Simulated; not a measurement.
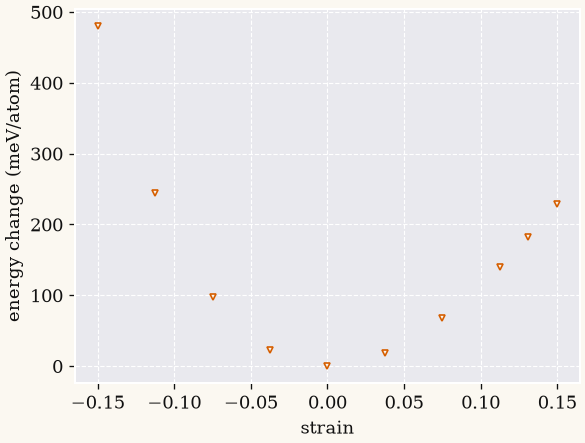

Plotted: energy change against strain for AlGa₃N₄, space group Pm (No. 6).

The given structure:
```yaml
crystal:
  lattice:
    - [5.14235, 0.00000, 0.00012]
    - [0.00000, 3.16498, 0.00000]
    - [-0.00359, 0.00000, 5.47849]
  atoms:
    - { symbol: Al, position: [0.00060, 0.50000, 0.66736] }
    - { symbol: Ga, position: [0.49912, 0.50000, 0.33492] }
    - { symbol: Ga, position: [0.49903, 0.00000, 0.83156] }
    - { symbol: Ga, position: [0.99986, 0.00000, 0.16618] }
    - { symbol: N, position: [0.11967, 0.50000, 0.34010] }
    - { symbol: N, position: [0.11765, 0.00000, 0.82638] }
    - { symbol: N, position: [0.62044, 0.00000, 0.16622] }
    - { symbol: N, position: [0.63123, 0.50000, 0.66730] }
```

Method: homogeneous strain of a crystal along one Voigt pattern with engineering shear, fractional coordinates fixed, by plane-wave density functional theory with PAW datasets, free energies less that of the undisturbed cell, pressure positive in compression; scalar-relativistic. Level: PBEsol, no spin polarisation.

```
       setting                                                          value
   wave cutoff                                                         420 eV
        k mesh                                                          6×8×6
   occupations                                                       Gaussian
smearing width                                                        0.05 eV
       k shift                                         (0, 0, 0) (mesh steps)
         start                                                        relaxed
strain pattern  (0, 0, 1, 0, 0, 0) (xx yy zz yz xz xy with engineering shear)
```

From this curve and the settings, what does the calculation give for the tensile stress summed over the strain pattern, pressure and gap on the k mesh at the same points?

The tensile stress summed over the strain pattern rises from −111 GPa at strain −0.1500 to 36 GPa at 0.1500, and changes sign near 0.000. The pressure falls from 51.4 GPa at strain −0.1500 to −17.4 GPa at 0.1500, and changes sign near 0.000. The gap on the k mesh stays open and runs from 2.538 eV at strain −0.1500 to 0.946 eV at 0.1500, with its largest value, 2.568 eV, at −0.1125.

| strain | tensile stress summed over the strain pattern (GPa) | pressure (GPa) | gap on the k mesh (eV) |
| --- | --- | --- | --- |
| −0.1500 | −111 | 51.4 | 2.538 |
| −0.1125 | −72 | 33.1 | 2.568 |
| −0.0750 | −41 | 19.1 | 2.554 |
| −0.0375 | −18 | 8.3 | 2.494 |
| 0.0000 | 0 | 0.0 | 2.359 |
| 0.0375 | 14 | −6.3 | 2.044 |
| 0.0750 | 24 | −11.1 | 1.697 |
| 0.1125 | 31 | −14.7 | 1.327 |
| 0.1312 | 34 | −16.1 | 1.138 |
| 0.1500 | 36 | −17.4 | 0.946 |

Timing: 10 of the runs behind this (PBEsol single point; inputs of 8 atoms) took 26 to 49 s of wall time each (median 32 s), on 2 threads of Intel Xeon at 2.5 GHz (Skylake/Cascade Lake). Launch command: `dft run input.yaml --threads 2 --pin off --max-ram 5120MiB --backend cpu --events-out ev --progress --plain --runs-dir out`. The hosts were shared, and the program was a development build.
